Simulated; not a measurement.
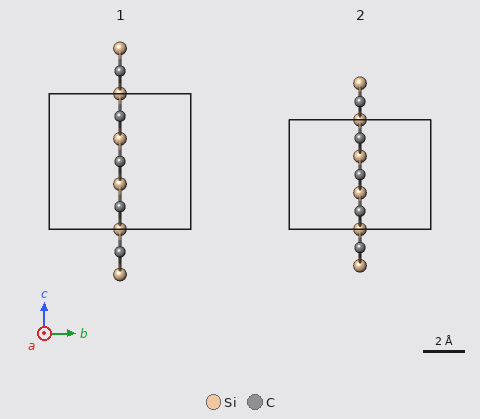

Two geometries of a wire of composition SiC, drawn at one scale. One is the start of a relaxation, the other its converged end. Style: ball-and-stick. Shown: the 3 repeat of the cell, with the vacuum cut short, along the a axis.

Computed with DFT PBE, scalar-relativistic, plane waves, PAW. Settings: plane-wave cutoff 420 eV; k-point mesh 1 × 1 × 35; occupations gaussian; smearing width 0.05 eV; collinear spin; cell relaxed at fixed a, b, alpha, beta, gamma; force threshold 0.01 eV/Å; at most 45 steps.

### Which of the two is the end point?

Structure 1 is the relaxed one. Case: strip chain of atoms. The energy falls by 1.932 eV per cell of the calculation in 9 accepted moves (11 points after the start). The largest force component goes from 4.2 to 0.0079 eV/Å. The SCF was repeated twice at an unchanged geometry on a basis and grid sized afresh for the cell, which shifted the energy by 30.1 meV per cell of the calculation at most. The largest moves relative to the structure's centre, 0.013 Å, are those of Si and C atoms. Largest moves by element: Si 0.013 Å, C 0.013 Å. Along the periodic axis the drawn cell goes c 5.428 → 6.726 Å (+23.9 %). Near-neighbour distances that change, for instance: C–C 1.809 → 2.242 Å, Si–Si 1.809 → 2.242 Å, C–Si 1.783 → 1.881 Å. Among the angles between lasting bonds that change: C–Si–C 61.0° → 73.2°, Si–C–Si 61.0° → 73.2°, Si–Si–C 120.5° → 126.6°. The program noted that the starting moments weren't kept.

Limits of the set-up: the k-point mesh may be coarse for a cell with partly filled bands.

A run of the PBE cell relaxation behind this (2 atoms in its input) took 2.5 min of wall time on 2 threads of Intel Xeon Platinum 8259CL (Skylake/Cascade Lake), with a peak memory of 0.58 GiB. Command: `dft run input.yaml --threads 2 --pin off --max-ram 5120MiB --backend cpu --events-out ev --progress --plain --runs-dir out`. The host was shared with other jobs. The program was a development build.
